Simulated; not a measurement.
Input

```
crystal:
  lattice:
    - [1.5784800837, 1.0844332544, 3.5075138594]
    - [-1.5784800837, 1.0844332544, 3.5075138594]
    - [0.0, -1.6495744492, 3.3708134742]
  atoms:
    - { symbol: Mg, position: [0.0, 0.0, 0.0] }
    - { symbol: O, position: [0.4291204725, 0.4291204725, 0.4291204725] }
    - { symbol: O, position: [0.5708795275, 0.5708795275, 0.5708795275] }
basis:
  ecutwfc: 500
kpoints:
  mp_grid: { grid: [12, 12, 12] }
hamiltonian:
  xc: r2scan
scf:
  occupations: { method: gaussian, width: 0.05 }
output:
  forces: true
  stress: true
  eigenvalues: true
  write_density: true
  write_potential: true
  elf: true
  volumetric_format: npy
```

Launched as:

```sh
dft run input.yaml --threads 1 --pin off --max-ram 2560MiB --backend cpu --events-out ev --progress --plain --runs-dir out
```

Below, planes, directions and counts refer to the conventional cell (a = 5.47 Å, b = 3.16 Å, c = 3.75 Å, α = 90.00°, β = 113.21°, γ = 90.00°).

Space group C2/m; a structure from a database of computed crystals, not necessarily the ambient phase; changed on purpose from its base cell (strain +0.1000 x Voigt [0, 0, 0, 1, 0, 0], atoms carried along); not relaxed (largest force 0.3 eV/Å).

Method: DFT r2SCAN, scalar-relativistic, plane waves, PAW.

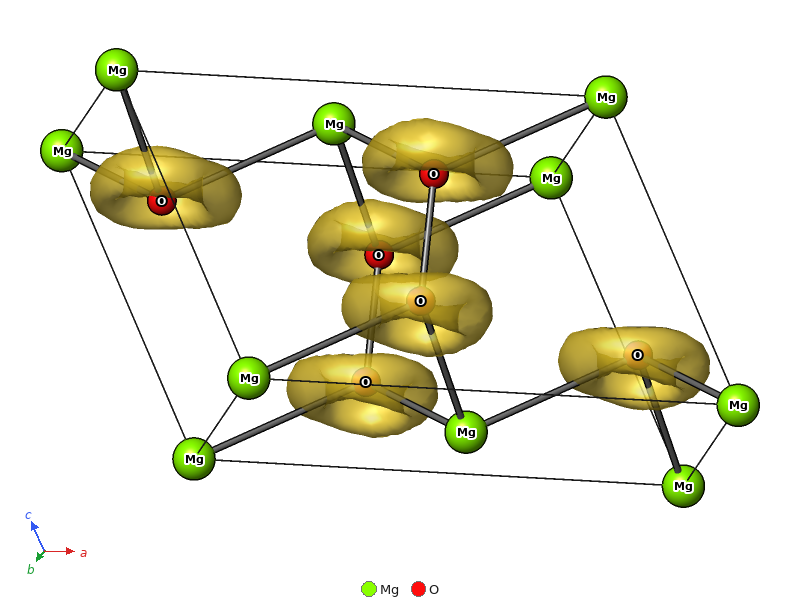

MgO2. Isosurface of the ELF at 0.85 (yellow), seen at an oblique angle. Core shells and regions of very low density are left out. Sticks mark near contacts.

Core electrons are frozen (PAW), and the valence fields are smoothed inside the atomic spheres.

### Where are the electrons localised?

The ELF exceeds this value in four regions wrapped around O (the valence shell of each), counted in one cell of 6 atoms. Regions shared between cells count once. Along the contacts the grid gives the following. O–O (1.47 Å): the ELF peaks at about 0.70 between the atoms. Mg–O (2.03 Å): the ELF peaks at about 0.90 in the valence shell of O, 0.6 Å from its nucleus, and is about 0.35 at the midpoint; a largely ionic contact.

### Does the calculation give a band gap?

It is gapped, with a Kohn–Sham gap of 3.0 eV on the k-point mesh (the band edges may lie off the mesh, which would make the gap smaller).

Run time: the r2SCAN single point behind this (3 atoms in its input) needed 11 s of wall time on one thread of AMD EPYC 9R45 (Zen 5), with a peak memory of 0.64 GiB. The host was shared with other jobs. The program was a development build.
